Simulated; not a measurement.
**Run report: In₄As₅, single-point calculation**

In₄As₅ (slab, 9 atoms in the cell), computed with DFT PBE, scalar-relativistic, plane waves, PAW, no spin polarisation.

The structure derives from an entry of the Crystallography Open Database. It belongs to a series of runs on one base structure; here: (1 0 0) slab cut from the bulk. Figures and captions count atoms from 1; the log counts them from 0 in places.

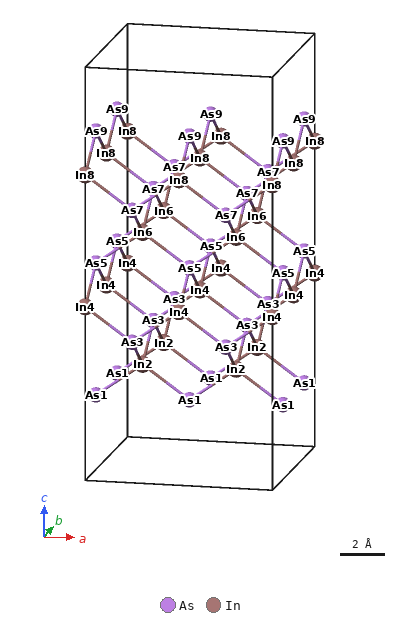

*The structure as given in the input (ball-and-stick view of the 2 × 2 repeat of the cell, with the vacuum cut short, seen slightly off an axis; atoms are numbered from 1 in the order of the input). An atom can appear more than once, as a periodic image.*

Near neighbours in the periodic cell (some may lie outside the picture): As has 2 In at 2.68 Å; In has 4 As at 2.68 Å; As has 4 In at 2.68 Å.

**Input**
```yaml
crystal:
  lattice:
    - [4.3746994652, 0.0, 0.0]
    - [0.0, 4.3746994652, 0.0]
    - [0.0, 0.0, 27.3735186299]
  atoms:
    - { symbol: As, position: [0.0, 0.5, 0.2739874293] }
    - { symbol: In, position: [0.5, 0.5, 0.330490572] }
    - { symbol: As, position: [0.5, 0.0, 0.3869937146] }
    - { symbol: In, position: [0.0, 0.0, 0.4434968573] }
    - { symbol: As, position: [0.0, 0.5, 0.5] }
    - { symbol: In, position: [0.5, 0.5, 0.5565031427] }
    - { symbol: As, position: [0.5, 0.0, 0.6130062854] }
    - { symbol: In, position: [0.0, 0.0, 0.669509428] }
    - { symbol: As, position: [0.0, 0.5, 0.7260125707] }
basis:
  ecutwfc: 420
kpoints:
  mp_grid: { grid: [8, 8, 1] }
hamiltonian:
  xc: pbe
scf:
  occupations: { method: gaussian, width: 0.1 }
output:
  forces: true
  stress: true
  eigenvalues: true
  write_density: true
  write_potential: true
  elf: true
  volumetric_format: npy
efield:
  axis: 3
  dipole_correction: true
  ramp_width: 0.04
```

Hardware: 1 thread of Arm Neoverse V1, 24 GiB of memory available, shared host.

Run as:
```bash
dft run input.yaml --threads 1 --pin off --max-ram 2560MiB --backend cpu --events-out ev --progress --plain --runs-dir out
```

**What the program printed**
```
Engine: dft, aarch64-unknown-linux-gnu
Pseudopotentials: kind: paw
Pseudopotential: As, paw, valence charge 15, recommended cutoff 420 eV (normal), As.paw
Pseudopotential: In, paw, valence charge 13, recommended cutoff 420 eV (normal), In.paw
Functional definition: PBE
  parameter kappa = 0.804
  parameter beta = 0.06672455060314922
  exchange = pbe_x(kappa = kappa, mu = beta*pi^2/3)
  correlation = pbe_c(beta = beta)
Crystal: 9 atoms, lattice volume = 523.874 Å³
Basis set: ecut = 420 eV, 10307 PW (Γ), exchange–correlation on 60×60×384 points (8 copies of the dense FFT grid, shifted against one another)
Bands: 77, of which v1, the nominal top of the filled ones, is band 64 counted from 1 (63 counted from 0)
Symmetry: 4 space group operations
k-points: 25 of 64
Non-local potential: As, projectors of the file, l = 0: 2, l = 1: 2, l = 2: 3, l = 3: 1
Non-local potential: In, projectors of the file, l = 0: 2, l = 1: 2, l = 2: 2, l = 3: 2
PAW form: soft (Blöchl's): semilocal exchange-correlation on the pseudo side does not see the compensation charge
PAW one-centre angular grid: As, 590 points (default); XC on 64 Gauss nodes
PAW one-centre angular grid: In, 590 points (default); XC on 64 Gauss nodes
Initial density: superposition of atomic densities (neutral atoms: chi_scale 0, normalization atom), corrected by the library's trained network
Initial wavefunctions: pseudopotential atomic-orbital guess
Functional: x = pbe(κ = 0.804, μ = 0.2195149727645171), c = pbe(β = 0.06672455060314922)
SCF iter   1: F=—  HF=-46670.748539 eV  |F-HF|=—  |Δ(HF+E_count)|=         —  Δρ=2.54e-3  dr2=1.16e-1  ethr=1.77e-3  p=0.000 e·Å  D=2.89e-14 V/Å  ΔV_dip=-0.00 eV  dr2_dipole=1.27e-7  V_vac-E_F(+/−)=5.77/5.78 eV  ⟨swp⟩=6.7  Hψ=7672  notcnv=0  defer=38
efield: sawtooth ramp at fractional position 0.9800 (placed from the atoms, in the widest stretch of the axis that holds none; the zero of the levels goes with the place), width 0.0400; the density the first Hamiltonian is built on has a dipole p = 0.000 e·Å; the dipole correction subtracts the counter field D = 2.89e-14 V/Å, which shifts the + side's vacuum level by -0.00 eV against the − side's; the planar-averaged density in the ramp window peaks in size at 6.8e-6 e/Å³
preconditioner: auto → LDOS  [metal: Δε(μ)=0.021 eV  Ē_g=13.013 eV  σ=0.100 eV  W_gap=0.12  n_scr=98 (ndim 8)  ℏωp=14.2 eV  f_vac=0.465  D(μ)=5.33/eV (n_scr^D=10)  β→1.0]
SCF iter   2: F=—  HF=-46670.720405 eV  |F-HF|=—  |Δ(HF+E_count)|=   2.81e-2  Δρ=1.16e-3  dr2=9.26e-3  ethr=9.12e-5  p=-0.000 e·Å  D=-2.32e-5 V/Å  ΔV_dip=0.00 eV  dr2_dipole=3.50e-6  V_vac-E_F(+/−)=5.73/5.73 eV  ⟨swp⟩=2.2  Hψ=3065  notcnv=0  defer=155
SCF iter   3: F=—  HF=-46670.721196 eV  |F-HF|=—  |Δ(HF+E_count)|=   7.91e-4  Δρ=3.66e-4  dr2=1.41e-3  ethr=7.29e-6  p=-0.000 e·Å  D=-6.62e-6 V/Å  ΔV_dip=0.00 eV  dr2_dipole=4.54e-7  V_vac-E_F(+/−)=5.73/5.73 eV  ⟨swp⟩=2.0  Hψ=2775  notcnv=0  defer=155
SCF iter   4: F=—  HF=-46670.721000 eV  |F-HF|=—  |Δ(HF+E_count)|=   1.96e-4  Δρ=1.06e-4  dr2=1.30e-4  ethr=1.11e-6  p=-0.000 e·Å  D=-2.15e-6 V/Å  ΔV_dip=0.00 eV  dr2_dipole=5.33e-8  V_vac-E_F(+/−)=5.73/5.73 eV  ⟨swp⟩=2.6  Hψ=3267  notcnv=0  defer=155
SCF iter   5: F=—  HF=-46670.720994 eV  |F-HF|=—  |Δ(HF+E_count)|=   5.57e-6  Δρ=2.92e-5  dr2=7.24e-6  ethr=1.02e-7  p=0.000 e·Å  D=6.57e-7 V/Å  ΔV_dip=-0.00 eV  dr2_dipole=2.07e-8  V_vac-E_F(+/−)=5.73/5.73 eV  ⟨swp⟩=2.0  Hψ=2486  notcnv=0  defer=155
SCF iter   6: F=—  HF=-46670.721065 eV  |F-HF|=—  |Δ(HF+E_count)|=   7.05e-5  Δρ=1.03e-5  dr2=9.87e-7  ethr=5.70e-9  p=0.000 e·Å  D=1.33e-6 V/Å  ΔV_dip=-0.00 eV  dr2_dipole=3.46e-9  V_vac-E_F(+/−)=5.73/5.73 eV  ⟨swp⟩=2.3  Hψ=2949  notcnv=0  defer=155
SCF iter   7: F=—  HF=-46670.721065 eV  |F-HF|=—  |Δ(HF+E_count)|=   7.89e-7  Δρ=4.40e-6  dr2=1.52e-7  ethr=7.77e-10  p=0.000 e·Å  D=7.78e-7 V/Å  ΔV_dip=-0.00 eV  dr2_dipole=6.79e-10  V_vac-E_F(+/−)=5.72/5.72 eV  ⟨swp⟩=2.0  Hψ=3372  notcnv=0  defer=155
SCF iter   8: F=-46670.721065 eV  HF=-46670.721065 eV  |F-HF|=3.35e-9  |Δ(HF+E_count)|=   2.35e-8  Δρ=1.20e-6  dr2=1.88e-8  ethr=7.87e-11  p=0.000 e·Å  D=5.03e-7 V/Å  ΔV_dip=-0.00 eV  dr2_dipole=6.32e-11  V_vac-E_F(+/−)=5.72/5.72 eV  ⟨swp⟩=18.3  Hψ=15488  notcnv=0
SCF 1 converged in 8 iterations: F = -46670.721065 eV  dr2 = 1.88e-8
  greatest PAW one-centre occupation: 0.999 electrons in one spin orbital (limit 2), on the As atom at site 0 (counted from 0), in its partial waves of l = 2
```

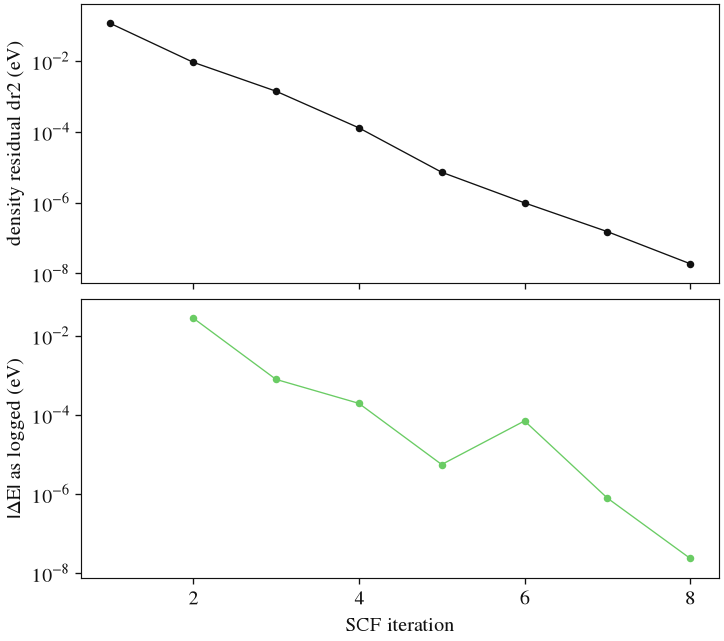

*Convergence of the self-consistent field: density residual dr2 and size of the energy change against the SCF iteration.*

The residual falls at every step.

```
WARN: The output density's exchange-correlation potential varies sharply where the density is thin. Do not read a vacuum level from v_tot or v_xc, or from such a field of the output density. On a cell that repeats whose density bears no net charge and no dipole along the vacuum's axis use v_es (v_loc + v_h of the components); under efield.dipole_correction with no amplitude use v_es + v_field, which holds any external_charges[].barrier, or the levels of the report's work_function block, which leave it out; under a non-zero efield.amplitude the vacuum is tilted and has no level; on a cell that repeats and bears such a dipole with no correction it is tilted too, and efield.dipole_correction with no amplitude gives each side of its ramp a level where efield: is served; in a cell that repeats whose density bears a net charge (total_charge, or a fill off its count) it is curved and has none; of a slab under crystal.periodic whose density bears no net charge use v_es, which has a level on each side, short of where the two are joined; of another it falls or rises all the way out and has none; of a slab beside external_charges read slab_vacuum_level instead, which it has where they leave it neutral. The grid or the basis barely resolves most such structure, and the values can differ between equally converged runs; as a rule a tighter scf.convergence.dr2_threshold does not remove it. Where the density itself ripples (under the LDA too) a higher basis.ecutwfc lessens it. The files hold the spikes' plane waves up to the density's cutoff. Files: v_tot_of_output_density and the like, and their columns of v_z.tsv (output.write_potential); v_xc_of_output_density and the like, and their columns of v_comp_z.tsv (output.write_potential_components). Measured: with its Gaussian average of σ = 0.25 Å subtracted twice, the exchange-correlation potential is over 0.1 eV at 18 of the grid points where the equally averaged density (valence and model cores) is under 1e-3 e/Å³, and 0.202 eV at the most among them, at an averaged density of 9.9e-4 e/Å³. The input density's (outcome.potential() and, of a run that writes arrays, v_tot and v_xc) is over 0.1 eV, so measured, at 19 points of its own thin density, 0.202 eV at the most. See output.write_potential in the manual, Limitations
SCF converged after 8 iterations
Free energy (F): -46670.721065 eV
Harris-Foulkes:  -46670.721065 eV  (|F-HF|=3.35e-9)
Internal energy: -46670.687708 eV  (E = F + TS)
E sigma→0 (E₀):  -46670.704387 eV
Entropy (-TS):   -0.033358 eV (-3.706 meV/atom)
Fermi energy:    0.523158 eV
Dipole field:    D = 0.000007 V/Å  (p = 0.000021 e·Å, saw-weighted, corrected)
Work function:   Φ+ = 5.7245 eV   Φ− = 5.7247 eV
Levels:          The Fermi level and band energies are counted from a zero that moves with the ramp; work functions are not
--- Per-component energies (eV) ---
  E_band       = -2386.263474
  E_kinetic    = 1478.008591
  E_local      = -98754.767487  (includes V_loc(G=0)·N_el)
  E_nonlocal   = -1886.006657
  E_hartree    = 48806.284179
  E_xc         = -1250.704042
  E_vxc        = -784.294754  (∫ρ·V_xc dr)
  E_paw        = -25794.528140  (= ΣΔE_a)
  E_vpaw       = -51.774400  (= ΣTr[D̂ρ^β])
  E_aug_tail   = 0.000146  (compensation charges beyond the density's cutoff)
  E_efield     = 0.000000  (sawtooth field / dipole correction)
  E_vefield    = 0.000000  (∫n·V_field dr)
  E_ewald      = 30731.025702
  E_smearing   = -0.033358  (= −TS)
  E_closure    = -0.000000  (closes the sum)
  Σ components = -46670.721065   (vs F -46670.721065, Δ=0.00e0)
--- Forces (eV/Å), atoms counted from 1 ---
  atom   1  As     0.00000000     0.00000000     0.09579323
  atom   2  In     0.00000000     0.00000000    -0.27222513
  atom   3  As     0.00000000     0.00000000     0.24141800
  atom   4  In     0.00000000     0.00000000    -0.10853291
  atom   5  As     0.00000000     0.00000000     0.00000075
  atom   6  In     0.00000000     0.00000000     0.10853102
  atom   7  As     0.00000000     0.00000000    -0.24141679
  atom   8  In     0.00000000     0.00000000     0.27222220
  atom   9  As     0.00000000     0.00000000    -0.09579005
  max |Σ_I F_I| component: 3.32e-7 eV/Å
--- Stress (GPa, compression-positive) ---
       -0.681219       0.000000       0.000000
        0.000000      -0.681217       0.000000
        0.000000       0.000000       0.055958
  P = ⅓ Tr σ = -0.4355 GPa (-4.355 kbar)
--- Band table (eV; the first three rows and the last of 25) ---
  k-point 0: bands = ["-34.3504", "-34.3504", "-34.3478", "-34.3478", "-34.3475", "-34.3457", "-34.3409", "-34.3129", "-34.3129", "-34.2913", "-34.2913", "-34.2872", "-34.2872", "-34.2835", "-34.2835", "-34.2747", "-34.2747", "-34.2638", "-34.2638", "-34.2607", "-34.2607", "-34.1786", "-34.1786", "-34.1731", "-34.1731", "-13.7098", "-13.6380", "-13.5812", "-13.5812", "-13.5487", "-13.5486", "-13.5166", "-13.5026", "-13.4874", "-13.4786", "-13.3005", "-13.2989", "-13.2277", "-13.2277", "-13.1820", "-13.1820", "-13.1463", "-13.1460", "-13.1060", "-13.1060", "-10.6427", "-10.1868", "-9.6563", "-8.9661", "-8.8241", "-4.3985", "-3.3024", "-2.0535", "-1.2597", "-1.2597", "-0.7875", "-0.7362", "-0.7362", "-0.1109", "-0.1109", "0.5505", "0.5505", "0.7948", "1.3331", "1.3331", "1.7924", "2.5641", "2.7463", "2.8008", "3.1456", "3.2420", "3.7073", "4.2150", "5.1317", "5.1317", "5.7897", "5.9618"]
  k-point 1: bands = ["-34.3504", "-34.3504", "-34.3478", "-34.3478", "-34.3474", "-34.3457", "-34.3409", "-34.3129", "-34.3129", "-34.2913", "-34.2913", "-34.2873", "-34.2872", "-34.2835", "-34.2835", "-34.2747", "-34.2747", "-34.2637", "-34.2637", "-34.2607", "-34.2607", "-34.1786", "-34.1786", "-34.1731", "-34.1731", "-13.7063", "-13.6357", "-13.5900", "-13.5799", "-13.5540", "-13.5499", "-13.5136", "-13.5012", "-13.4884", "-13.4804", "-13.2971", "-13.2944", "-13.2317", "-13.2273", "-13.1917", "-13.1817", "-13.1454", "-13.1412", "-13.1076", "-13.1076", "-10.5516", "-10.1084", "-9.6013", "-8.9381", "-8.8075", "-4.4163", "-3.4490", "-2.3862", "-1.5893", "-1.4018", "-1.1777", "-0.9231", "-0.6715", "-0.1597", "-0.0785", "0.4358", "0.5312", "0.6354", "1.0448", "1.3496", "2.1375", "2.7550", "2.8106", "3.1135", "3.4575", "3.7935", "4.1478", "4.6081", "5.0642", "5.1637", "5.7350", "6.0106"]
  k-point 2: bands = ["-34.3505", "-34.3504", "-34.3477", "-34.3477", "-34.3474", "-34.3457", "-34.3409", "-34.3130", "-34.3129", "-34.2914", "-34.2913", "-34.2873", "-34.2872", "-34.2835", "-34.2834", "-34.2747", "-34.2747", "-34.2637", "-34.2636", "-34.2607", "-34.2607", "-34.1787", "-34.1786", "-34.1731", "-34.1730", "-13.6992", "-13.6347", "-13.6081", "-13.5765", "-13.5637", "-13.5533", "-13.5066", "-13.4975", "-13.4907", "-13.4849", "-13.2953", "-13.2828", "-13.2357", "-13.2264", "-13.2130", "-13.1811", "-13.1433", "-13.1310", "-13.1117", "-13.1115", "-10.2956", "-9.8959", "-9.4715", "-8.9195", "-8.7460", "-4.4939", "-3.8788", "-3.1289", "-2.4849", "-1.9092", "-1.1530", "-0.9460", "-0.4980", "-0.3362", "-0.0122", "0.1200", "0.4534", "0.5040", "0.6088", "1.3896", "2.2905", "2.6078", "2.9557", "3.0970", "4.6657", "4.7721", "5.0304", "5.2574", "5.4997", "5.6151", "5.7699", "5.9684"]
  k-point 24: bands = ["-34.3505", "-34.3505", "-34.3474", "-34.3474", "-34.3469", "-34.3455", "-34.3410", "-34.3130", "-34.3130", "-34.2914", "-34.2914", "-34.2874", "-34.2874", "-34.2832", "-34.2832", "-34.2748", "-34.2748", "-34.2633", "-34.2633", "-34.2608", "-34.2608", "-34.1788", "-34.1787", "-34.1729", "-34.1728", "-13.7363", "-13.6703", "-13.6505", "-13.5471", "-13.5317", "-13.5317", "-13.5125", "-13.5125", "-13.4847", "-13.4847", "-13.2839", "-13.2815", "-13.2577", "-13.2575", "-13.1730", "-13.1730", "-13.1316", "-13.1316", "-13.1109", "-13.1109", "-9.1005", "-9.0014", "-8.9827", "-8.4878", "-8.4874", "-4.8252", "-4.8252", "-4.5043", "-4.5043", "-1.7948", "-1.7948", "-1.7386", "-1.7156", "-1.4616", "-1.3274", "-1.3274", "-0.1915", "-0.1239", "0.0460", "0.0460", "2.8981", "3.1253", "3.3107", "3.3107", "4.2547", "4.3693", "4.3693", "4.5390", "5.5087", "6.6611", "7.2150", "7.2150"]
```

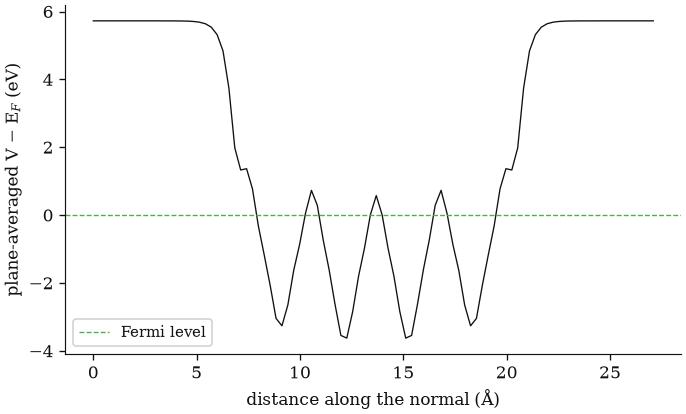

*Plane average of the electrostatic potential energy of an electron across the cell, from the Fermi level.*

The vacuum level lies 5.72 eV above the Fermi level.

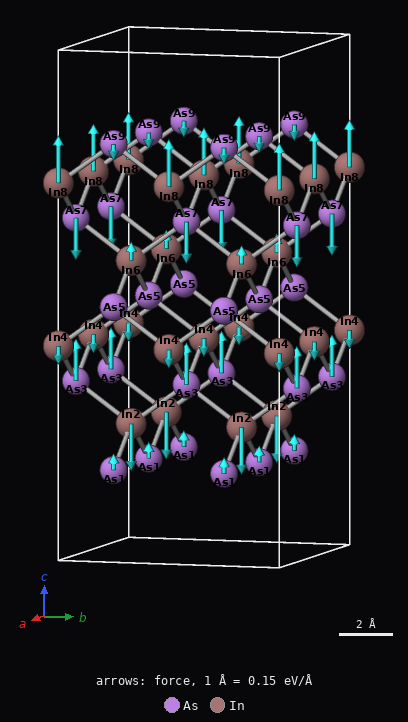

*Forces on the atoms as teal arrows (ball-and-stick view of the 2 × 2 repeat of the cell, with the vacuum cut short, seen slightly off an axis; atoms are numbered from 1 in the order of the input).*

The largest act on In2, In8 (0.27 eV/Å); As3, As7 (0.24 eV/Å); In4, In6 (0.11 eV/Å); As1, As9 (0.10 eV/Å). The geometry is not a stationary point of this energy.

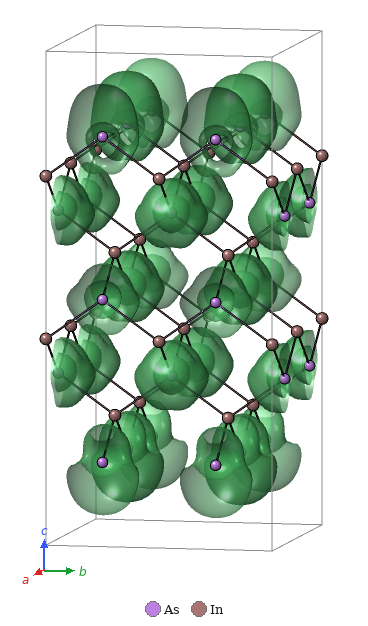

*Isosurface of the electron localisation function at 0.6 (green), seen slightly off an axis. Core shells and regions of very low density are left out. Sticks mark near contacts.*

Values along some short contacts: In–As (2.68 Å): the ELF is about 0.55 at the midpoint. The plotted fields are those of the smooth pseudo-waves, so they aren't physical inside the PAW spheres.

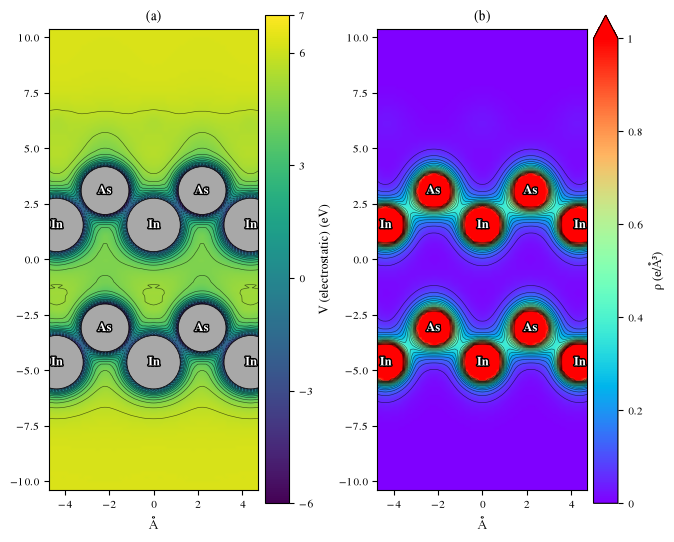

*(a) electrostatic potential energy of an electron; (b) valence charge density (pseudo) on the (100) plane of the calculation cell, a cut from vacuum to vacuum. Grey discs, where drawn, cover atomic cores.*

The section cuts through In and As sites. In–As (2.68 Å): the density is about 0.37 e/Å³ at the midpoint. The density dies away to nearly zero in the vacuum.

**Summary**

- outcome: converged
- electrons treated: 127
- free energy: −46670.7211 eV
- work function, top face: 5.72 eV
- work function, bottom face: 5.72 eV
- Fermi energy: 0.523 eV
- gap on the k-point mesh: none (metallic)
- work function (upper face): 5.72 eV
- largest force (length of the vector): 0.272 eV/Å
- wall time: 2.3 min
- peak memory: 1 GiB

The program warns: the exchange-correlation potential is rough where the density is thin.
